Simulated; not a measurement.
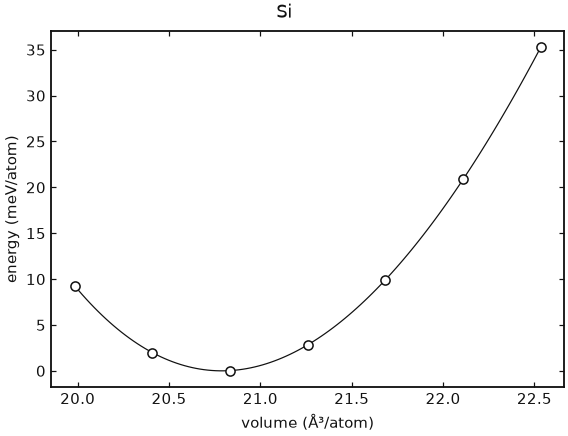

The figure shows the energy against volume for Si, space group I4/mmm (No. 139).

Structure:
```
Si
1.0
    -3.32544    3.32544    1.92239
     3.32544   -3.32544    1.92239
     3.32544    3.32544   -1.92239
Si
4
Direct
  0.82120 0.17880 0.00000
  0.17880 0.82120 0.00000
  0.82120 0.82120 0.64240
  0.17880 0.17880 0.35760
```

How it was computed, with an electronic-structure code: all-electron LAPW DFT, no spin polarisation; energies at scaled volumes of the given cell, shape and fractions fixed, counted from the fit's minimum, third-order Birch-Murnaghan fit. Level: LDA.

k mesh 8×8×8; occupations Fermi–Dirac; smearing width 0.05 eV; potentials all electron LAPW, scalar relativistic; program settings basis error eV/atom 0.002.

From this curve and the settings, what does the calculation give for the pressure at the same points?

The pressure falls from 3.83 GPa at volume 19.98 Å³/atom to −6.01 GPa at 22.53 Å³/atom, and changes sign near 20.80 Å³/atom.

```csv
volume (Å³/atom),pressure (GPa)
19.98,3.83
20.41,1.72
20.83,-0.17
21.26,-1.88
21.68,-3.41
22.11,-4.78
22.53,-6.01
```

Caveats: the atomic fractions, and in a volume scan the shape, are frozen while scaling, which makes layered, chain and framework solids too stiff.

Cost: a run of the LDA equation of state behind this (4 atoms in its input) needed 61 s of wall time on 2 threads of Arm Neoverse V2. The host was shared, so the time is rough. The program was a development build.
